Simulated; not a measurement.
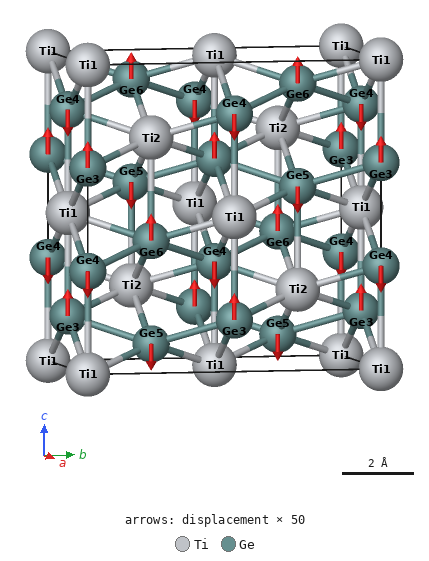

This is a relaxation of crystalline TiGe2 (set up in Fddd). The starting structure is drawn; red arrows show the displacements (the part carried along by the change of the cell is left out), magnified 50 times.

A ball-and-stick model of the conventional cell (4 times the calculation's cell), seen from a free direction. Lengths and directions refer to the drawn axes.

Method: DFT PBE, scalar-relativistic, plane waves, PAW. (plane-wave cutoff 420 eV; k-point mesh 10 × 10 × 10; occupations gaussian; smearing width 0.1 eV; no spin polarisation; cell and atoms relaxed; force threshold 0.01 eV/Å; at most 80 steps)

Atoms of which element are displaced furthest, and by how much?

Answer. Germanium: up to 0.015 Å, against 0.000 Å for titanium.

Describe the change and its energy.

Answer. The largest moves relative to the cell, 0.015 Å, are those of Ge3, Ge4, Ge5 and Ge6. Ge6 goes along +c. Ti stays in place. Cell: a 5.030 → 5.071 Å (+0.8 %), b 8.594 → 8.828 Å (+2.7 %), c 8.864 → 8.661 Å (−2.3 %). Volume +1.2 %. Among the contacts that change: Ti1–Ge3 2.952 → 2.869 Å, Ge3–Ge5 2.598 → 2.656 Å, Ti1–Ge5 2.596 → 2.641 Å, Ti1–Ge3 (another image) 2.918 → 2.927 Å. The space group stays Fddd (No. 70). The energy falls by 0.109 eV per cell of the calculation in 4 accepted moves (5 points after the start). Largest force component: 0.12 eV/Å at the start, 0.0025 eV/Å at the end. Pressure: 2.77 GPa at the start and 0.00 GPa at the end. The SCF was repeated once at an unchanged geometry on a basis and grid sized afresh for the cell, which shifted the energy by 0.2 meV per cell of the calculation at most. Cost: 4.8 min on 1 thread of Arm Neoverse V2, on a shared host, peak memory 0.8 GiB.
